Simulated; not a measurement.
Consider ZnSe.

The calculation's input:

```
crystal:
  lattice:
    - [3.9879084015, 0.0, 0.0]
    - [0.0, 3.9879084015, 0.0]
    - [0.0, 0.0, 5.27219074]
  atoms:
    - { symbol: Zn, position: [0.0, 0.0, 0.0] }
    - { symbol: Zn, position: [0.5, 0.5, 0.0] }
    - { symbol: Se, position: [0.0, 0.5, 0.2788818346] }
    - { symbol: Se, position: [0.5, 0.0, 0.7211181654] }
basis:
  ecutwfc: 420
kpoints:
  mp_grid: { grid: [8, 8, 6] }
hamiltonian:
  xc: lda
  pseudopotentials: { kind: paw, paw: { folder: soft_1 } }
scf:
  occupations: { method: gaussian, width: 0.02 }
output:
  forces: true
  stress: true
  eigenvalues: true
  write_density: true
  write_potential: true
  elf: true
  volumetric_format: npy
relax:
  adjacent_minimum: "off"
  f_tol: 0.005
  max_steps: 80
  cell: { stress_tol: 0.05 }
```

Command:

```sh
dft run input.yaml --threads 4 --pin off --max-ram 8192MiB --backend cpu --events-out ev --progress --plain --runs-dir out
```

Below, planes, directions and counts refer to the conventional cell (a = 3.98 Å, b = 3.98 Å, c = 5.26 Å, α = 90.00°, β = 90.00°, γ = 90.00°).

The fields are those of the run's last geometry, not of the input's.

Space group P4/nmm; a cell that goes back to a database of computed crystals (as listed there, or changed since), not necessarily the ambient phase; PAW files of the earlier set (soft_1).

Method: DFT LDA, scalar-relativistic, plane waves, PAW.

### What can the converged valence pseudo-density and electron localisation function tell about the bonding?

Zn–Se (2.48 Å): ρ at the midpoint is about 0.44 e/Å³; the ELF is about 0.55 at the midpoint.

### Does the calculation give a band gap?

It is gapped, with a Kohn–Sham gap of 1.6 eV at the computed k-points, an upper bound to the gap of this method.

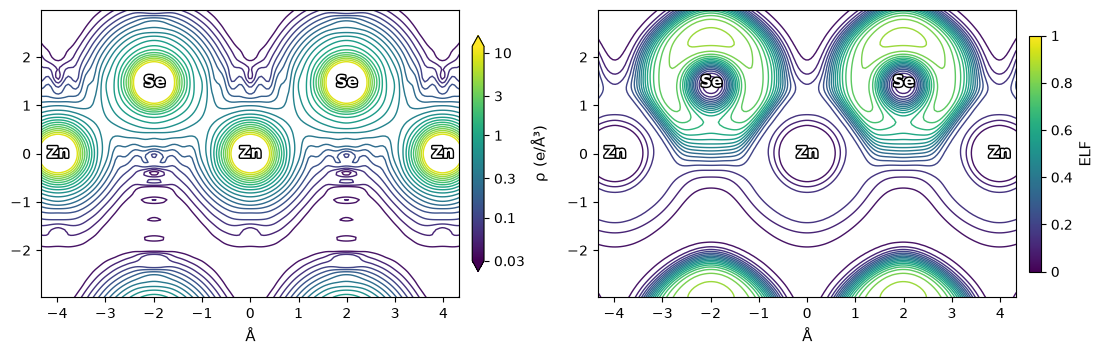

Computed valence pseudo-density and electron localisation function on the (100) plane of the conventional cell, in this order. 
